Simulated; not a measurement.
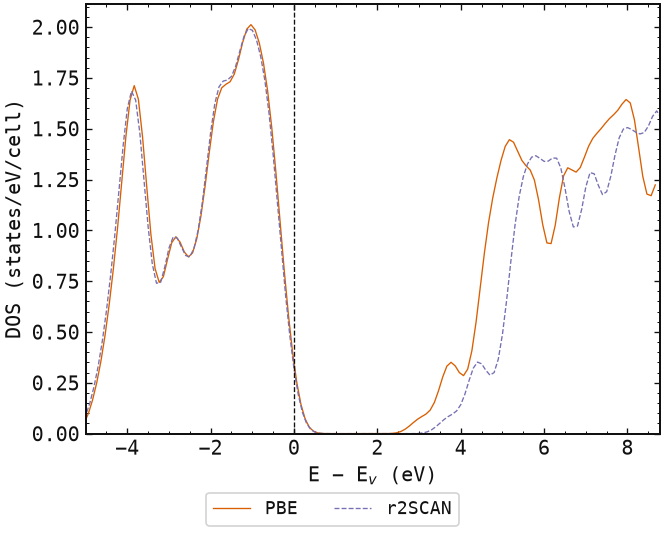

Total densities of states of rocksalt MgS, space group Fm-3m (No. 225), 2 atoms in the primitive cell (cubic a = 5.203 Å), by two methods on the same cell. The DOS curves are built from the levels of the k mesh with Gaussians 0.55 eV wide, which also blur the band edges; ripples of that width can come from the mesh. Each is counted from its own valence-band top.

Question: What changes from one method to the other?

Answer: PBE gives a gap of 2.79 eV and r2SCAN gives a gap of 3.46 eV.

Settings. PBE: built-in PAW, no spin polarisation, no spin-orbit coupling, 9×9×9 k mesh, 420 eV cutoff, Fermi-Dirac smearing of 0.05 eV. r2SCAN: built-in PAW, no spin polarisation, no spin-orbit coupling, 9×9×9 k mesh, 500 eV cutoff, Fermi-Dirac smearing of 0.05 eV.

Gaps are the smallest over all k points computed. The k mesh misses the band edges, so the gap on the mesh is wider than the one along the path. LDA, GGA and most meta-GGA functionals understate gaps. r2SCAN: the PAW data sets were made with another functional.

Wall times with 2 atoms in the input: PBE band structure, 2.4 s; r2SCAN band structure, 4.8 s. They ran on 2 threads of Arm Neoverse N1. This isn't a like-for-like benchmark. The hosts were shared with other jobs. The program was a development build.
